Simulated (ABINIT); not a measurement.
Geometry relaxation of Ti (part 1 of 3)

System: Ti (P6/mmm, 3 atoms in the cell).
Method: Kohn-Sham DFT of a periodic cell, LDA, JTH PAW LDA v2.0, no spin polarisation (ABINIT 10.8.3).

The structure derives from a Materials Project entry.

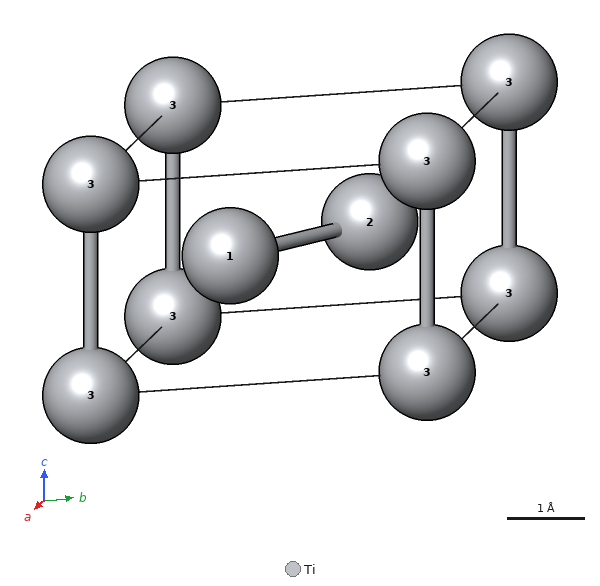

*The input geometry (ball-and-stick view of the cell of the calculation, seen slightly off an axis; atoms are numbered from 1 in the order of the input). An atom can appear more than once, as a periodic image.*

Input
```
# Pseudopotentials
pp_dirpath "./"
pseudos "Ti.LDA_PW-JTH.xml"

# Structure
acell 3*1.0 Angstrom
rprim
     4.5673748306     0.0000000000     0.0000000000
    -2.2836874153     3.9554626319     0.0000000000
     0.0000000000     0.0000000000     2.8262442700
ntypat 1
znucl 22
natom 3
typat 1 1 1
xcart
     2.2836874155     1.3184875438     1.4131221350
    -0.0000000002     2.6369750881     1.4131221350
     0.0000000000     0.0000000000     0.0000000000 Angstrom
chkprim 0
chksymtnons 0
tolsym 1.0e-6

# Plane-wave basis
ecut 408.170794 eV
pawecutdg 30.0
pawovlp -1

# k points
kptopt 1
ngkpt 7 7 9
nshiftk 1
shiftk 0.0 0.0 0.0

# Exchange and correlation
ixc 7

# Bands and occupations
nband 22
occopt 3
tsmear 0.00183747

# SCF cycle
nstep 100
tolvrs 1.0e-9

# Output
iomode 3
prtwf 0
prtden 0
prteig 0
prtebands 0
enunit 2

# Relaxation
ionmov 2
ntime 60
tolmxf 0.0001
optcell 2
dilatmx 1.08
ecutsm 0.5
```

Machine: 1 thread of Arm Neoverse V1, 24 GiB of memory available, shared host.

Run as:
```bash
abinit run.abi > log 2>&1
```

The program's output
```
.Version 10.8.3 of ABINIT
 Symmetries : space group P6/m m m (#191); Bravais hP (primitive hexag.)
================================================================================
 Values of the parameters that define the memory need of the present run
     intxc =       0    ionmov =       2      iscf =      17    lmnmax =      18
     lnmax =       6     mgfft =      36  mpssoang =       3    mqgrid =    3001
     natom =       3  nloc_mem =       2    nspden =       1   nspinor =       1
    nsppol =       1      nsym =      24    n1xccc =       1    ntypat =       1
    occopt =       3   xclevel =       1
       mpw =        1222          nfft =       31104          nkpt =          40
 PAW method is used; the additional fine FFT grid is defined by:
   mgfftf=        48    nfftf =     69120
================================================================================
================================================================================

--------------------------------------------------------------------------------
------------- Echo of variables that govern the present computation ------------
--------------------------------------------------------------------------------
 -outvars: echo values of preprocessed input variables --------
            acell      1.8897261259E+00  1.8897261259E+00  1.8897261259E+00 Bohr
              amu      4.78800000E+01
          chkprim           0
      chksymtnons           0
          dilatmx      1.08000000E+00
             ecut      1.50000000E+01 Hartree
           ecutsm      5.00000000E-01 Hartree
           enunit           2
           ionmov           2
              ixc           7
         kptrlatt        7    0    0      0    7    0      0    0    9
          kptrlen      4.80674487E+01
            natom           3
            nband          22
            ngfft          36      36      24
          ngfftdg          48      48      30
             nkpt          40
            nstep         100
             nsym          24
            ntime          60
           ntypat           1
           occopt           3
          optcell           2
        pawecutdg      3.00000000E+01 Hartree
          pawovlp     -1.0000000000E+00
           prtden           0
        prtebands           0
           prteig           0
            prtwf           0
            rprim      4.5673748306E+00  0.0000000000E+00  0.0000000000E+00
                      -2.2836874153E+00  3.9554626319E+00  0.0000000000E+00
                       0.0000000000E+00  0.0000000000E+00  2.8262442700E+00
          spgroup         191
           tolmxf      1.00000000E-04
           tolsym      1.00000000E-06
           tolvrs      1.00000000E-09
           tsmear      1.83747000E-03 Hartree
            typat      1  1  1
           useylm           1
           xangst      2.2836874153E+00  1.3184875440E+00  1.4131221350E+00
                      -4.7436720350E-17  2.6369750879E+00  1.4131221350E+00
                      -4.2256705825E-17 -2.1957228435E-16  0.0000000000E+00
            xcart      4.3155437721E+00  2.4915803585E+00  2.6704138176E+00
                      -8.9642409773E-17  4.9831607170E+00  2.6704138176E+00
                      -7.9853600993E-17 -4.1493148226E-16  0.0000000000E+00
             xred      6.6666666667E-01  3.3333333333E-01  5.0000000000E-01
                       3.3333333333E-01  6.6666666667E-01  5.0000000000E-01
                      -3.7007434154E-17 -5.5511151231E-17  0.0000000000E+00
            znucl       22.00000

================================================================================

 chkinp: Checking input parameters for consistency.

================================================================================
== DATASET  1 ==================================================================

--- !DatasetInfo
iteration_state: {dtset: 1, }
dimensions: {natom: 3, nkpt: 40, mband: 22, nsppol: 1, nspinor: 1, nspden: 1, mpw: 1222, }
cutoff_energies: {ecut:  15.0, pawecutdg:  30.0, }
electrons: {nelect:   3.60000000E+01, charge:   0.00000000E+00, occopt:   3.00000000E+00, tsmear:   1.83747000E-03, }
meta: {optdriver: 0, ionmov: 2, optcell: 2, iscf: 17, paral_kgb: 0, }
...

 Exchange-correlation functional for the present dataset will be:
  LDA: Perdew-Wang 92 LSD fit to Ceperley-Alder data - ixc=7
  J.P.Perdew and Y.Wang, PRB 45, 13244 (1992)

 Real(R)+Recip(G) space primitive vectors, cartesian coordinates (Bohr,Bohr^-1):
 R(1)=  8.6310875  0.0000000  0.0000000  G(1)=  0.1158603  0.0668919  0.0000000
 R(2)= -4.3155438  7.4747411  0.0000000  G(2)=  0.0000000  0.1337839  0.0000000
 R(3)=  0.0000000  0.0000000  5.3408276  G(3)=  0.0000000  0.0000000  0.1872369
 Unit cell volume ucvol=  3.4456427E+02 bohr^3
 Angles (23,13,12)=  9.00000000E+01  9.00000000E+01  1.20000000E+02 degrees

 Coarse grid specifications (used for wave-functions):

 getcut: wavevector=  0.0000  0.0000  0.0000  ngfft=  36  36  24
         ecut(hartree)=     17.496   => boxcut(ratio)=   2.21515

 getcut : COMMENT -
  Note that boxcut > 2.2 ; recall that boxcut=Gcut(box)/Gcut(sphere) = 2
  is sufficient for exact treatment of convolution.
  Such a large boxcut is a waste : you could raise ecut
  e.g. ecut=   21.462668 Hartrees makes boxcut=2

 Fine grid specifications (used for densities):

 getcut: wavevector=  0.0000  0.0000  0.0000  ngfft=  48  48  30
         ecut(hartree)=     34.992   => boxcut(ratio)=   2.08846

--- Pseudopotential description ------------------------------------------------
- pspini: atom type   1  psp file is ./Ti.LDA_PW-JTH.xml
 Pseudopotential format is: paw10
 basis_size (lnmax)=  6 (lmn_size= 18), orbitals=   0   0   1   1   2   2
 Spheres core radius: rc_sph= 2.30802695
 Shapefunction is BESSEL type: shapef(r,l)=aa(1,l)*jl(q(1,l)*r)+aa(2,l)*jl(q(2,l)*r)
 Radius for shape functions =  2.01037111
 Compensation charge density is not taken into account in XC energy/potential

   2.68614157E+03                                ecore*ucvol(ha*bohr**3)
--------------------------------------------------------------------------------

================================================================================

=== [ionmov= 2] Broyden-Fletcher-Goldfarb-Shanno method (forces)
================================================================================

--- Iteration: ( 1/60) Internal Cycle: (1/1)
--------------------------------------------------------------------------------

---SELF-CONSISTENT-FIELD CONVERGENCE--------------------------------------------

--- !BeginCycle
iteration_state: {dtset: 1, itime: 1, icycle: 1, }
solver: {iscf: 17, nstep: 100, nline: 4, wfoptalg: 10, }
tolerances: {tolvrs: 1.00E-09, }
...

     iter   Etot(hartree)      deltaE(h)  residm     nres2
 ETOT  1  -172.71128726937    -1.727E+02 9.360E+00 9.528E+00
 ETOT  2  -176.22063895923    -3.509E+00 1.243E-01 1.235E+01
 ETOT  3  -176.19150362466     2.914E-02 1.567E-01 3.682E+00
 ETOT  4  -176.20782559210    -1.632E-02 5.558E-02 1.763E+01
 ETOT  5  -176.18304294483     2.478E-02 2.792E-02 1.303E+00
 ETOT  6  -176.18164551198     1.397E-03 1.671E-02 2.887E-02
 ETOT  7  -176.18178232555    -1.368E-04 5.825E-03 7.064E-04
 ETOT  8  -176.18180607246    -2.375E-05 2.901E-03 1.777E-03
 ETOT  9  -176.18180160382     4.469E-06 4.430E-03 6.768E-05
 ETOT 10  -176.18180198672    -3.829E-07 1.542E-03 1.361E-05
 ETOT 11  -176.18180205339    -6.667E-08 2.742E-03 3.436E-07
 ETOT 12  -176.18180207241    -1.903E-08 8.896E-04 2.724E-08
 ETOT 13  -176.18180207582    -3.412E-09 1.292E-03 1.170E-08
 ETOT 14  -176.18180207652    -6.912E-10 5.196E-04 4.719E-09
 ETOT 15  -176.18180207667    -1.548E-10 1.329E-03 1.471E-10

 At SCF step   15       nres2   =  1.47E-10 < tolvrs=  1.00E-09 =>converged.

 Cartesian components of stress tensor (hartree/bohr^3)
  sigma(1 1)=  2.68500053E-04  sigma(3 2)=  0.00000000E+00
  sigma(2 2)=  2.68500053E-04  sigma(3 1)=  0.00000000E+00
  sigma(3 3)=  2.51533137E-04  sigma(2 1)=  0.00000000E+00

--- !ResultsGS
iteration_state: {dtset: 1, itime: 1, icycle: 1, }
comment   : Summary of ground state results
lattice_vectors:
- [  8.6310875,   0.0000000,   0.0000000, ]
- [ -4.3155438,   7.4747411,   0.0000000, ]
- [  0.0000000,   0.0000000,   5.3408276, ]
lattice_lengths: [   8.63109,    8.63109,    5.34083, ]
lattice_angles: [ 90.000,  90.000, 120.000, ] # degrees, (23, 13, 12)
lattice_volume:   3.4456427E+02
convergence: {deltae: -1.548E-10, res2:  1.471E-10, residm:  1.329E-03, diffor: null, }
etotal    :  -1.76181802E+02
entropy   :   0.00000000E+00
fermie    :   2.80467377E-01
cartesian_stress_tensor: # hartree/bohr^3
- [  2.68500053E-04,   0.00000000E+00,   0.00000000E+00, ]
- [  0.00000000E+00,   2.68500053E-04,   0.00000000E+00, ]
- [  0.00000000E+00,   0.00000000E+00,   2.51533137E-04, ]
pressure_GPa:  -7.7331E+00
xred      :
- [  6.6667E-01,   3.3333E-01,   5.0000E-01, Ti]
- [  3.3333E-01,   6.6667E-01,   5.0000E-01, Ti]
- [ -3.7007E-17,  -5.5511E-17,   0.0000E+00, Ti]
cartesian_forces: # hartree/bohr
- [ -0.00000000E+00,  -0.00000000E+00,  -0.00000000E+00, ]
- [ -0.00000000E+00,  -0.00000000E+00,  -0.00000000E+00, ]
- [ -0.00000000E+00,  -0.00000000E+00,  -0.00000000E+00, ]
force_length_stats: {min:   0.00000000E+00, max:   0.00000000E+00, mean:   0.00000000E+00, }
...

 Integrated electronic density in atomic spheres:
 ------------------------------------------------
 Atom  Sphere_radius  Integrated_density
    1        2.30803         10.24833641
    2        2.30803         10.24833641
    3        2.30803         10.12930419

---OUTPUT-----------------------------------------------------------------------

 Cartesian coordinates (xcart) [bohr]
  4.31554377209923E+00  2.49158035851780E+00  2.67041381760808E+00
 -8.96424097730819E-17  4.98316071703559E+00  2.67041381760808E+00
 -7.98536009927043E-17 -4.14931482259539E-16  0.00000000000000E+00
 Reduced coordinates (xred)
  6.66666666666667E-01  3.33333333333333E-01  5.00000000000000E-01
  3.33333333333333E-01  6.66666666666667E-01  5.00000000000000E-01
 -3.70074341541719E-17 -5.55111512312578E-17  0.00000000000000E+00
 Cartesian forces (fcart) [Ha/bohr]; max,rms= 0.00000E+00 0.00000E+00 (free atoms)
 -0.00000000000000E+00 -0.00000000000000E+00 -0.00000000000000E+00
 -0.00000000000000E+00 -0.00000000000000E+00 -0.00000000000000E+00
 -0.00000000000000E+00 -0.00000000000000E+00 -0.00000000000000E+00
 Gradient of E wrt nuclear positions in reduced coordinates (gred)
  0.00000000000000E+00 -0.00000000000000E+00  0.00000000000000E+00
  0.00000000000000E+00 -0.00000000000000E+00  0.00000000000000E+00
  0.00000000000000E+00 -0.00000000000000E+00  0.00000000000000E+00
 Scale of Primitive Cell (acell) [bohr]
  1.88972612590778E+00  1.88972612590778E+00  1.88972612590778E+00
 Real space primitive translations (rprimd) [bohr]
  8.63108754419845E+00  0.00000000000000E+00  0.00000000000000E+00
 -4.31554377209923E+00  7.47474107555339E+00  0.00000000000000E+00
  0.00000000000000E+00  0.00000000000000E+00  5.34082763521617E+00
 Unitary Cell Volume (ucvol) [Bohr^3]=  3.44564267133956E+02
 Angles (23,13,12)= [degrees]
  9.00000000000000E+01  9.00000000000000E+01  1.20000000000033E+02
 Lengths [Bohr]
  8.63108754419845E+00  8.63108754418986E+00  5.34082763521617E+00
 Stress tensor in cartesian coordinates (strten) [Ha/bohr^3]
  2.68500052632202E-04  0.00000000000000E+00  0.00000000000000E+00
  0.00000000000000E+00  2.68500052692949E-04  0.00000000000000E+00
  0.00000000000000E+00  0.00000000000000E+00  2.51533136807279E-04
 Total energy (etotal) [Ha]= -1.76181802076670E+02

--- Iteration: ( 2/60) Internal Cycle: (1/1)
--------------------------------------------------------------------------------

---SELF-CONSISTENT-FIELD CONVERGENCE--------------------------------------------

--- !BeginCycle
iteration_state: {dtset: 1, itime: 2, icycle: 1, }
solver: {iscf: 17, nstep: 100, nline: 4, wfoptalg: 10, }
tolerances: {tolvrs: 1.00E-09, }
...

     iter   Etot(hartree)      deltaE(h)  residm     nres2
 ETOT  1  -176.19781621936    -1.762E+02 4.926E+03 3.877E+00
 ETOT  2  -176.18964850250     8.168E-03 4.441E+01 2.547E+00
 ETOT  3  -176.19685377098    -7.205E-03 3.289E+00 6.663E+00
 ETOT  4  -176.18317205300     1.368E-02 1.425E+00 5.311E-02
 ETOT  5  -176.18358897349    -4.169E-04 1.300E-01 3.599E-03
 ETOT  6  -176.18359822197    -9.248E-06 4.153E-03 1.714E-04
 ETOT  7  -176.18359924847    -1.027E-06 1.725E-04 3.716E-05
 ETOT  8  -176.18359930408    -5.561E-08 2.496E-04 5.756E-06
 ETOT  9  -176.18359930802    -3.943E-09 6.316E-05 8.395E-08
 ETOT 10  -176.18359931048    -2.461E-09 2.084E-04 3.858E-08
 ETOT 11  -176.18359931072    -2.333E-10 4.207E-05 4.878E-09
 ETOT 12  -176.18359931077    -5.323E-11 1.677E-04 7.647E-10

 At SCF step   12       nres2   =  7.65E-10 < tolvrs=  1.00E-09 =>converged.

 Cartesian components of stress tensor (hartree/bohr^3)
  sigma(1 1)=  1.85618592E-04  sigma(3 2)=  0.00000000E+00
  sigma(2 2)=  1.85618592E-04  sigma(3 1)=  0.00000000E+00
  sigma(3 3)=  1.66657269E-04  sigma(2 1)=  0.00000000E+00
```

Cost: the LDA cell relaxation behind this (3 atoms in its input) took 4 min of wall time on one thread of Arm Neoverse V1. The machine was shared with other jobs.
